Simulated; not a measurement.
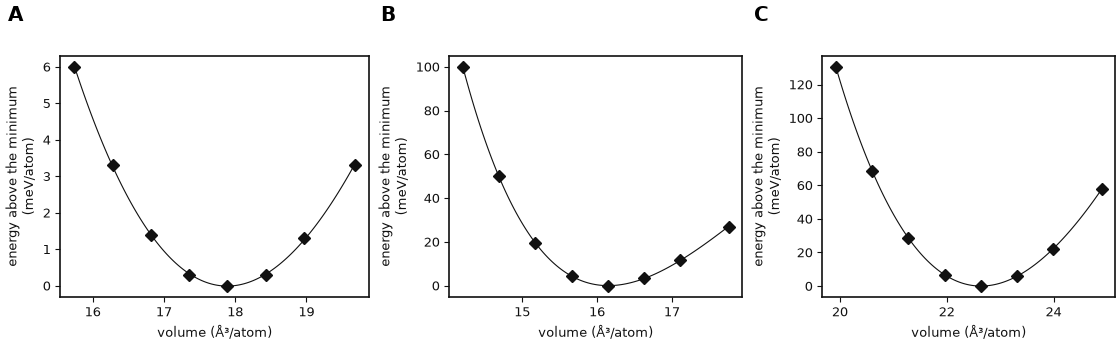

Each panel shows the energy above the minimum against volume for one of these solids: BiPd, P6_3/mmc (No. 194); CaP₂Ru₂, I4/mmm (No. 139); SiO₂, R-3 (No. 148).

Calculation: third-order Birch-Murnaghan fit to density functional energies at scaled volumes of the given relaxed cell, shape and atoms relaxed at each volume (as far as symmetry leaves them free); energies count from the fitted minimum; plane waves with PAW datasets, Γ-centred k mesh. Level: r2SCAN, no spin polarisation.

Which panel belongs to which solid?

A is SiO₂ (energy above the minimum from 0.0 meV/atom to 6.0 meV/atom, V0 17.89 Å³/atom, B0 6.62 GPa); B is CaP₂Ru₂ (energy above the minimum from −0.2 meV/atom to 99.9 meV/atom, V0 16.15 Å³/atom, B0 82.8 GPa); C is BiPd (energy above the minimum from 0.0 meV/atom to 130.7 meV/atom, V0 22.64 Å³/atom, B0 99.1 GPa).

For CaP₂Ru₂, limits of the calculation: pressure derivative unusual.

For SiO₂, limits of the calculation: xc potential rough in thin density.

Cost: 21 of the runs behind this (inputs of 4 to 18 atoms) needed 29 s to 4.4 min of wall time each (median 98 s), on 1 to 4 threads of various AMD EPYC, Arm Neoverse and Intel Xeon processors. The hosts were shared with other jobs. The program was a development build.
